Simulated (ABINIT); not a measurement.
# Run report: LiVO$_{2}$, hubbard response calculation (part 1 of 2)

- system: LiVO$_{2}$ (R-3m, 4 atoms in the cell)
- method: Kohn-Sham DFT of a periodic cell, PBEsol, DFT+U, JTH PAW PBE v2.0 (ABINIT 10.8.3)

The structure derives from an entry of the Crystallography Open Database. The run did not end well.

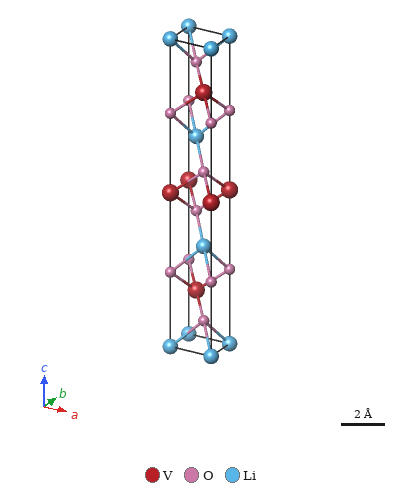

Figure 1. The input geometry (ball-and-stick view of the cell 3 times as large as that of the calculation, set on its symmetry axes, seen slightly off an axis). An atom can appear more than once, as a periodic image. Near neighbours in the periodic cell (some may lie outside the picture): V has 6 O at 1.98 Å; O has 3 Li at 2.12 Å and 3 V at 1.98 Å; Li has 6 O at 2.12 Å.

## The input
```
pp_dirpath "./"
pseudos "V.GGA_PBE-JTH.xml, O.GGA_PBE-JTH.xml, Li.GGA_PBE-JTH.xml"

structure "poscar:POSCAR"
natom 4

ecut 517.016339 eV
pawecutdg 38.0
pawxcdev 0

kptopt 2
ngkpt 6 6 6
nshiftk 1
shiftk 0.0 0.0 0.0

ixc -116133

nband 19
occopt 3
tsmear 0.05 eV

nsppol 2
spinat
     0.0000000000     0.0000000000     2.0000000000
     0.0000000000     0.0000000000     0.0000000000
     0.0000000000     0.0000000000     0.0000000000
     0.0000000000     0.0000000000     0.0000000000
nsym 1

usepawu 1
lpawu 2 -1 -1
upawu 0.0 0.0 0.0 eV
jpawu 0.0 0.0 0.0 eV
dmatpuopt 2

nstep 120
tolvrs 1.0e-9

prteig 0
prtebands 0
prtden 0
```

## File POSCAR
```
LiVO2
1.0
    1.4186500000      0.8190579594      4.9244666667
   -1.4186500000      0.8190579594      4.9244666667
    0.0000000000     -1.6381159188      4.9244666667
V O Li
1 2 1
Direct
    0.5000000000      0.5000000000      0.5000000000  V
    0.7582000000      0.7582000000      0.7582000000  O
    0.2418000000      0.2418000000      0.2418000000  O
    0.0000000000      0.0000000000      0.0000000000  Li
```

Run as:
```bash
abinit gs.abi > log 2>&1
```

## Output
```
.Version 10.8.3 of ABINIT
 Symmetries : space group P1 (#  1); Bravais aP (primitive triclinic)
================================================================================
 Values of the parameters that define the memory need of the present run
     intxc =       0    ionmov =       0      iscf =      17    lmnmax =      18
     lnmax =       6     mgfft =      40  mpssoang =       3    mqgrid =    3001
     natom =       4  nloc_mem =       2    nspden =       2   nspinor =       1
    nsppol =       2      nsym =       1    n1xccc =       1    ntypat =       3
    occopt =       3   xclevel =       2
       mpw =         930          nfft =       64000          nkpt =         112
 PAW method is used; the additional fine FFT grid is defined by:
   mgfftf=        60    nfftf =    216000
================================================================================
================================================================================

--------------------------------------------------------------------------------
------------- Echo of variables that govern the present computation ------------
--------------------------------------------------------------------------------
 -outvars: echo values of preprocessed input variables --------
            acell      1.0000000000E+00  1.0000000000E+00  1.0000000000E+00 Bohr
              amu      5.09415000E+01  1.59994000E+01  6.94100000E+00
             ecut      1.90000000E+01 Hartree
                       outvar_i_n : Printing only first  50 k-points.
              ixc     -116133
                       outvar_i_n : Printing only first  50 k-points.
           kptopt           2
         kptrlatt        6    0    0      0    6    0      0    0    6
          kptrlen      3.21703196E+01
            lpawu           2      -1      -1
            natom           4
            nband          19
            ngfft          40      40      40
          ngfftdg          60      60      60
             nkpt         112
           nspden           2
           nsppol           2
            nstep         120
             nsym           1
           ntypat           3
                       prtocc : prtvol=0, do not print more k-points.
                       1.000000  1.000000  1.000000  1.000000  1.000000  1.000000
                       1.000000  1.000000  1.000000  1.000000  1.000000  1.000000
                       1.000000  1.000000  0.000000  0.000000  0.000000  0.000000
                       0.000000
                       1.000000  1.000000  1.000000  1.000000  1.000000  1.000000
                       1.000000  1.000000  1.000000  1.000000  1.000000  1.000000
                       1.000000  1.000000  0.000000  0.000000  0.000000  0.000000
                       0.000000
                       1.000000  1.000000  1.000000  1.000000  1.000000  1.000000
                       1.000000  1.000000  1.000000  1.000000  1.000000  1.000000
                       1.000000  1.000000  0.000000  0.000000  0.000000  0.000000
                       0.000000
                       1.000000  1.000000  1.000000  1.000000  1.000000  1.000000
                       1.000000  1.000000  1.000000  1.000000  1.000000  1.000000
                       1.000000  1.000000  0.000000  0.000000  0.000000  0.000000
                       0.000000
                       1.000000  1.000000  1.000000  1.000000  1.000000  1.000000
                       1.000000  1.000000  1.000000  1.000000  1.000000  1.000000
                       1.000000  1.000000  0.000000  0.000000  0.000000  0.000000
                       0.000000
                       1.000000  1.000000  1.000000  1.000000  1.000000  1.000000
                       1.000000  1.000000  1.000000  1.000000  1.000000  1.000000
                       1.000000  1.000000  0.000000  0.000000  0.000000  0.000000
                       0.000000
                       1.000000  1.000000  1.000000  1.000000  1.000000  1.000000
                       1.000000  1.000000  1.000000  1.000000  1.000000  1.000000
                       1.000000  1.000000  0.000000  0.000000  0.000000  0.000000
                       0.000000
                       1.000000  1.000000  1.000000  1.000000  1.000000  1.000000
                       1.000000  1.000000  1.000000  1.000000  1.000000  1.000000
                       1.000000  1.000000  0.000000  0.000000  0.000000  0.000000
                       0.000000
                       1.000000  1.000000  1.000000  1.000000  1.000000  1.000000
                       1.000000  1.000000  1.000000  1.000000  1.000000  1.000000
                       1.000000  1.000000  0.000000  0.000000  0.000000  0.000000
                       0.000000
                       1.000000  1.000000  1.000000  1.000000  1.000000  1.000000
                       1.000000  1.000000  1.000000  1.000000  1.000000  1.000000
                       1.000000  1.000000  0.000000  0.000000  0.000000  0.000000
                       0.000000
                       1.000000  1.000000  1.000000  1.000000  1.000000  1.000000
                       1.000000  1.000000  1.000000  1.000000  1.000000  1.000000
                       1.000000  1.000000  0.000000  0.000000  0.000000  0.000000
                       0.000000
                       1.000000  1.000000  1.000000  1.000000  1.000000  1.000000
                       1.000000  1.000000  1.000000  1.000000  1.000000  1.000000
                       1.000000  1.000000  0.000000  0.000000  0.000000  0.000000
                       0.000000
                       1.000000  1.000000  1.000000  1.000000  1.000000  1.000000
                       1.000000  1.000000  1.000000  1.000000  1.000000  1.000000
                       1.000000  1.000000  0.000000  0.000000  0.000000  0.000000
                       0.000000
                       1.000000  1.000000  1.000000  1.000000  1.000000  1.000000
                       1.000000  1.000000  1.000000  1.000000  1.000000  1.000000
                       1.000000  1.000000  0.000000  0.000000  0.000000  0.000000
                       0.000000
                       1.000000  1.000000  1.000000  1.000000  1.000000  1.000000
                       1.000000  1.000000  1.000000  1.000000  1.000000  1.000000
                       1.000000  1.000000  0.000000  0.000000  0.000000  0.000000
                       0.000000
                       1.000000  1.000000  1.000000  1.000000  1.000000  1.000000
                       1.000000  1.000000  1.000000  1.000000  1.000000  1.000000
                       1.000000  1.000000  0.000000  0.000000  0.000000  0.000000
                       0.000000
                       1.000000  1.000000  1.000000  1.000000  1.000000  1.000000
                       1.000000  1.000000  1.000000  1.000000  1.000000  1.000000
                       1.000000  1.000000  0.000000  0.000000  0.000000  0.000000
                       0.000000
                       1.000000  1.000000  1.000000  1.000000  1.000000  1.000000
                       1.000000  1.000000  1.000000  1.000000  1.000000  1.000000
                       1.000000  1.000000  0.000000  0.000000  0.000000  0.000000
                       0.000000
                       1.000000  1.000000  1.000000  1.000000  1.000000  1.000000
                       1.000000  1.000000  1.000000  1.000000  1.000000  1.000000
                       1.000000  1.000000  0.000000  0.000000  0.000000  0.000000
                       0.000000
                       1.000000  1.000000  1.000000  1.000000  1.000000  1.000000
                       1.000000  1.000000  1.000000  1.000000  1.000000  1.000000
                       1.000000  1.000000  0.000000  0.000000  0.000000  0.000000
                       0.000000
                       1.000000  1.000000  1.000000  1.000000  1.000000  1.000000
                       1.000000  1.000000  1.000000  1.000000  1.000000  1.000000
                       1.000000  1.000000  0.000000  0.000000  0.000000  0.000000
                       0.000000
                       1.000000  1.000000  1.000000  1.000000  1.000000  1.000000
                       1.000000  1.000000  1.000000  1.000000  1.000000  1.000000
                       1.000000  1.000000  0.000000  0.000000  0.000000  0.000000
                       0.000000
                       1.000000  1.000000  1.000000  1.000000  1.000000  1.000000
                       1.000000  1.000000  1.000000  1.000000  1.000000  1.000000
                       1.000000  1.000000  0.000000  0.000000  0.000000  0.000000
                       0.000000
                       1.000000  1.000000  1.000000  1.000000  1.000000  1.000000
                       1.000000  1.000000  1.000000  1.000000  1.000000  1.000000
                       1.000000  1.000000  0.000000  0.000000  0.000000  0.000000
                       0.000000
                       1.000000  1.000000  1.000000  1.000000  1.000000  1.000000
                       1.000000  1.000000  1.000000  1.000000  1.000000  1.000000
                       1.000000  1.000000  0.000000  0.000000  0.000000  0.000000
                       0.000000
                       1.000000  1.000000  1.000000  1.000000  1.000000  1.000000
                       1.000000  1.000000  1.000000  1.000000  1.000000  1.000000
                       1.000000  1.000000  0.000000  0.000000  0.000000  0.000000
                       0.000000
                       1.000000  1.000000  1.000000  1.000000  1.000000  1.000000
                       1.000000  1.000000  1.000000  1.000000  1.000000  1.000000
                       1.000000  1.000000  0.000000  0.000000  0.000000  0.000000
                       0.000000
                       1.000000  1.000000  1.000000  1.000000  1.000000  1.000000
                       1.000000  1.000000  1.000000  1.000000  1.000000  1.000000
                       1.000000  1.000000  0.000000  0.000000  0.000000  0.000000
                       0.000000
                       1.000000  1.000000  1.000000  1.000000  1.000000  1.000000
                       1.000000  1.000000  1.000000  1.000000  1.000000  1.000000
                       1.000000  1.000000  0.000000  0.000000  0.000000  0.000000
                       0.000000
                       1.000000  1.000000  1.000000  1.000000  1.000000  1.000000
                       1.000000  1.000000  1.000000  1.000000  1.000000  1.000000
                       1.000000  1.000000  0.000000  0.000000  0.000000  0.000000
                       0.000000
                       1.000000  1.000000  1.000000  1.000000  1.000000  1.000000
                       1.000000  1.000000  1.000000  1.000000  1.000000  1.000000
                       1.000000  1.000000  0.000000  0.000000  0.000000  0.000000
                       0.000000
                       1.000000  1.000000  1.000000  1.000000  1.000000  1.000000
                       1.000000  1.000000  1.000000  1.000000  1.000000  1.000000
                       1.000000  1.000000  0.000000  0.000000  0.000000  0.000000
                       0.000000
                       1.000000  1.000000  1.000000  1.000000  1.000000  1.000000
                       1.000000  1.000000  1.000000  1.000000  1.000000  1.000000
                       1.000000  1.000000  0.000000  0.000000  0.000000  0.000000
                       0.000000
                       1.000000  1.000000  1.000000  1.000000  1.000000  1.000000
                       1.000000  1.000000  1.000000  1.000000  1.000000  1.000000
                       1.000000  1.000000  0.000000  0.000000  0.000000  0.000000
                       0.000000
                       1.000000  1.000000  1.000000  1.000000  1.000000  1.000000
                       1.000000  1.000000  1.000000  1.000000  1.000000  1.000000
                       1.000000  1.000000  0.000000  0.000000  0.000000  0.000000
                       0.000000
```

The ABINIT run behind this (4 atoms in its input) was stopped at its time limit after 32 min of wall time on one thread of Arm Neoverse V1. The host was shared with other jobs.
